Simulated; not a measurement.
Cu: several calculations on one system

## 1. Relaxation

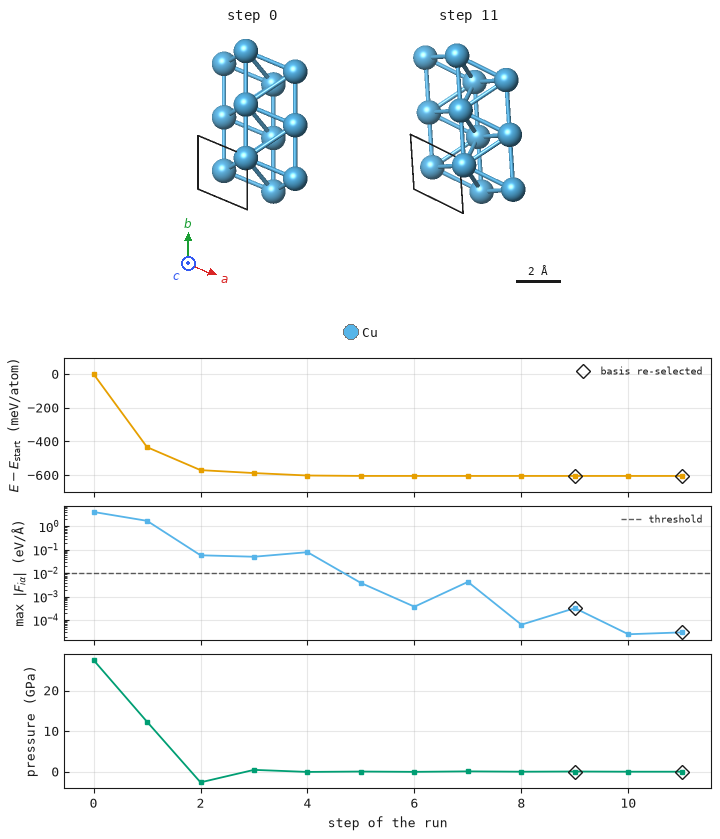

First and last geometry of a relaxation of a crystal of Cu (set up in P-1), with the history of the run. The picture is a ball-and-stick view of the cell of the calculation, repeated 2 × 3 × 1 with one cell outlined, seen along the c axis.

Case: all atoms moved at random, sigma 0.25 Å for each component; relaxed back.

Method: DFT PBEsol, scalar-relativistic, plane waves, PAW.

The input:
```yaml
crystal:
  lattice:
    - [-1.4450917219, 1.4450917219, 1.3600072129]
    - [1.4450917219, -1.4450917219, 1.3600072129]
    - [2.8901834438, 2.8901834438, 0.0]
  atoms:
    - { symbol: Cu, position: [-0.0287637437, -0.0451062192, -0.054410305] }
    - { symbol: Cu, position: [0.5287637437, 0.5451062192, 0.554410305] }
basis:
  ecutwfc: 420
kpoints:
  mp_grid: { grid: [14, 14, 8] }
hamiltonian:
  xc: pbesol
scf:
  occupations: { method: gaussian, width: 0.15 }
output:
  forces: true
  stress: true
  eigenvalues: true
relax:
  adjacent_minimum: "off"
  f_tol: 0.01
  max_steps: 80
  cell: { stress_tol: 0.1 }
```

Launched with:
```bash
dft run input.yaml --threads 2 --pin off --max-ram 5120MiB --backend cpu --events-out ev --progress --plain --runs-dir out
```

Read the history and describe the run.

Answer. It converged. The largest moves relative to the cell, 0.41 Å, are those of Cu1 and Cu2. Cu1 goes along [2 −1 1]. The volume changes by −0.3 %, with a = b 2.455 → 2.519 Å (+2.6 %), c 4.087 → 4.124 Å (+0.9 %), γ 112.7° → 120.0°. Among the contacts that change: Cu1–Cu2 3.184 → 2.523 Å, Cu1–Cu2 (another image) 1.976 → 2.523 Å, Cu1–Cu2 (another image) 2.938 → 2.523 Å, Cu1–Cu2 (another image) 2.235 → 2.523 Å. New near contacts form, among them: Cu1–Cu2 (3.18 → 2.52 Å). The space group (tolerance 0.01 Å) goes from P-1 (No. 2) to P6_3/mmc (No. 194). After 9 accepted moves (11 points after the start) the energy has fallen by 605 meV per atom. Largest force component: 4.1 eV/Å at the start, under 0.0001 eV/Å at the end. Pressure: 27.50 GPa at the start and 0.00 GPa at the end. The SCF was repeated twice at an unchanged geometry on a basis and grid sized afresh for the cell, which shifted the energy by 0.1 meV per atom at most.

## 2. Relaxation

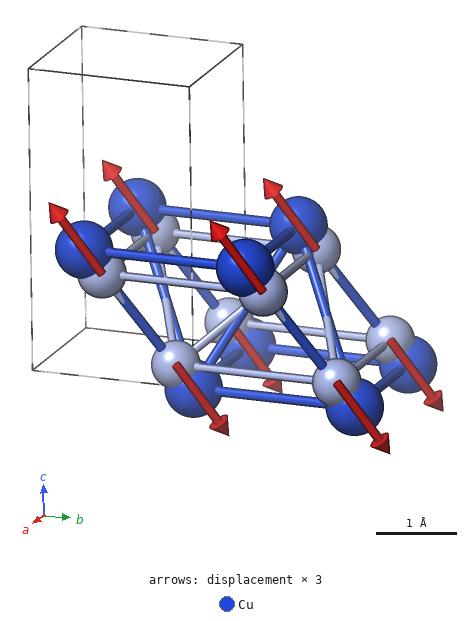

This is a relaxation of solid Cu (set up in P-1). The starting structure is drawn faded, the final one solid; red arrows show the displacements, magnified 3 times.

The picture is a ball-and-stick view of the cell of the calculation, reduced to other axes, repeated 2 × 2 × 1 with one cell outlined, seen slightly off an axis. Lengths and directions refer to the drawn axes.

Case: a zone-boundary wave of random shape, sigma 0.4 Å; relaxed back.

Level of theory: DFT PBEsol, scalar-relativistic, plane waves, PAW.

Input file:
```yaml
crystal:
  lattice:
    - [1.4450917219, -1.4450917219, -1.3600072129]
    - [1.4450917219, 1.4450917219, -1.3600072129]
    - [2.8901834438, 0.0, 2.7200144258]
  atoms:
    - { symbol: Cu, position: [0.0829164405, -0.0740258947, -0.0843997815] }
    - { symbol: Cu, position: [0.4170835595, 0.5740258947, 0.5843997815] }
basis:
  ecutwfc: 420
kpoints:
  mp_grid: { grid: [14, 14, 8] }
hamiltonian:
  xc: pbesol
scf:
  occupations: { method: gaussian, width: 0.15 }
output:
  forces: true
  stress: true
  eigenvalues: true
relax:
  adjacent_minimum: "off"
  f_tol: 0.01
  max_steps: 80
```

Run as
```bash
dft run input.yaml --threads 2 --pin off --max-ram 5120MiB --backend cpu --events-out ev --progress --plain --runs-dir out
```

Question: What did the optimiser do to the structure, and how much energy did it gain?

Answer: After 4 accepted moves (5 points after the start) the energy has fallen by 2514 meV per atom. The largest force component goes from 13 to 0.002 eV/Å. 1 step only repeated the SCF at the same geometry. The largest moves, 0.40 Å, are those of Cu1 and Cu2. Cu1 goes along [−1 1 −1]. The cell stays as it was. Some distances before and after: Cu1–Cu2 3.262 → 2.455 Å, Cu1–Cu2 (another image) 1.649 → 2.455 Å, Cu1–Cu2 (another image) 3.268 → 2.713 Å, Cu1–Cu2 (another image) 2.329 → 2.727 Å. New near contacts form, among them: Cu1–Cu2 (3.26 → 2.46 Å). Within 0.06 Å the space group is P-1 at the start and I4/mmm at the end; at a tighter tolerance it can be lower. The run took 36 s on 2 threads of Intel(R) Xeon(R) 6975P-C (Granite Rapids) (shared host), peak memory 0.67 GiB.

## 3. Scan

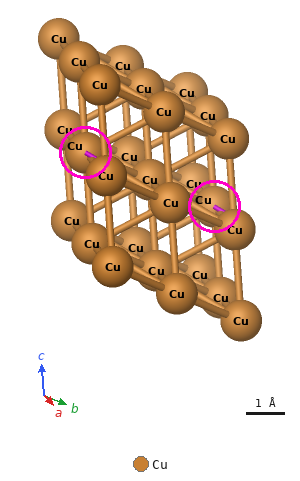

A scan of a crystal of Cu (I4/mmm): Cu1 (one in each cell of 8 atoms) is moved along Cartesian [0 0 1], all else fixed. The picture shows the reference cell. The purple arrows give the direction of positive displacement. The ringed atoms are those of the scanned coordinate. Style: ball-and-stick. Shown: the cell of the calculation, slightly off an axis.

Method: DFT PBEsol, scalar-relativistic, plane waves, PAW. Set-up: plane-wave cutoff 420 eV; k-point mesh 12 × 12 × 12; occupations gaussian; smearing width 0.15 eV; no spin polarisation. Energies (free energies at the smearing named) are counted from the cell as listed in its source, which wasn't relaxed.

```
CELL_PARAMETERS angstrom
-2.88559 -2.88559 2.75216
2.88559 2.88559 2.75216
-2.88559 2.88559 -2.75216
ATOMIC_POSITIONS crystal
Cu 0.50000 0.00000 0.50000
Cu 0.00000 0.00000 0.50000
Cu 0.50000 0.00000 0.00000
Cu 0.00000 0.00000 0.00000
Cu 0.50000 0.50000 0.50000
Cu 0.00000 0.50000 0.50000
Cu 0.50000 0.50000 0.00000
Cu 0.00000 0.50000 0.00000
```

Give the energy at each point (the displacement: −0.1000, −0.0667, −0.0333, 0.0000, 0.0167, 0.0333, 0.0500, 0.0667, 0.0833, 0.1000 Å).

| displacement (Å) | energy change (meV/cell) |
| --- | --- |
| −0.1000 | 37.4 |
| −0.0667 | 16.6 |
| −0.0333 | 4.1 |
| 0.0000 | 0.0 |
| 0.0167 | 1.0 |
| 0.0333 | 4.1 |
| 0.0500 | 9.3 |
| 0.0667 | 16.6 |
| 0.0833 | 25.9 |
| 0.1000 | 37.4 |

Points that are alike by symmetry were computed once.

The lowest computed point lies at the displacement 0.00 Å (0.0 meV/cell). At the ends of the scan the energy is 37.4 meV/cell (−0.10 Å) and 37.4 meV/cell (0.10 Å). A fit over the points gives a curvature at zero of about 7.5 eV/Å². The well is symmetric. At the highest point the shortest interatomic distance is 2.41 Å, against 2.46 Å in the reference. The distortion takes the space group from I4/mmm to I4mm.

The computed profile (hollow markers are points alike by symmetry):

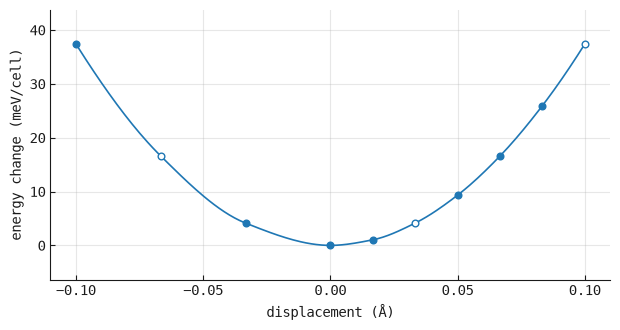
